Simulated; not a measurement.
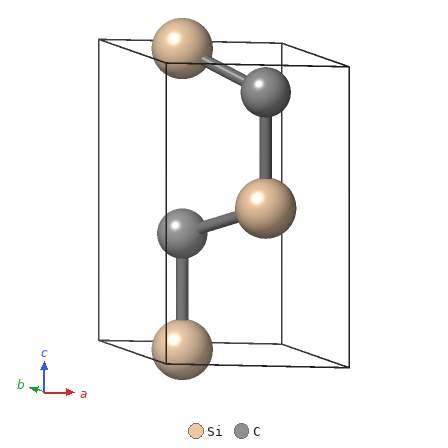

System: SiC, space group P6_3mc (No. 186). The picture shows the cell.

The given structure:
```xyz
4
Lattice="3.0760 0.0000 0.0000 -1.5380 2.6639 0.0000 0.0000 0.0000 5.0480" Properties=species:S:1:pos:R:3 pbc="T T T"
Si    1.5380    0.8880    2.5240
Si    0.0000    1.7759    0.0000
C     1.5380    0.8880    4.4675
C     0.0000    1.7759    1.9435
```

Calculation: Born effective charges by linear response at the zone centre, in units of the proton charge, Cartesian axes of the given cell; plane-wave DFT, no spin polarisation. Level: PBE.

k mesh 10×10×5; occupations fixed; potentials built-in PAW; wave cutoff 420 eV; density cutoff 1680 eV; program settings xc grid level 2, xc grid task field_response.

Describe the result: the mean Born effective charge of each atom. The cases: Si 1; Si 2; C 1; C 2.

All are equal in size, 2.76 e, and the charges add up to 0.00 e. Si 1, Si 2, C 1 and C 2 are equally anisotropic; for Si 1: its diagonal components run from 2.68 to 2.92 e.

```tsv
atom	mean Born effective charge (e)	Born charge xx (e)	Born charge zz (e)
Si 1	2.763	2.682	2.925
Si 2	2.763	2.682	2.925
C 1	-2.763	-2.682	-2.925
C 2	-2.763	-2.682	-2.925
```

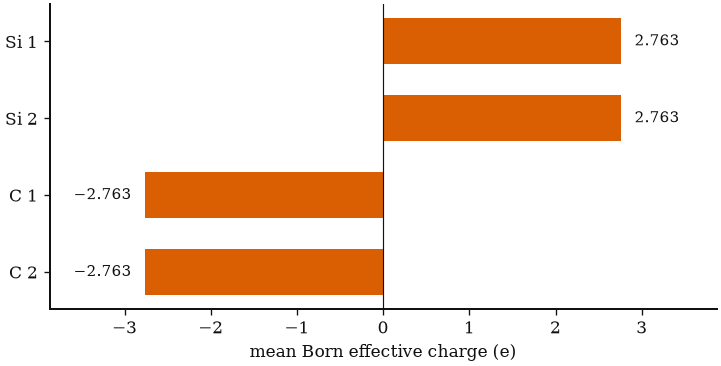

Cost: the run behind this (4 atoms in its input) took 73 s of wall time on 2 threads of Intel Xeon at 2.5 GHz (Skylake/Cascade Lake), with a peak memory of 0.58 GiB. Launch command: `dft run input.yaml --threads 2 --pin off --max-ram 5632MiB --backend cpu --events-out ev --progress --plain --runs-dir out`. The host was shared, so the time is rough. The program was a development build.
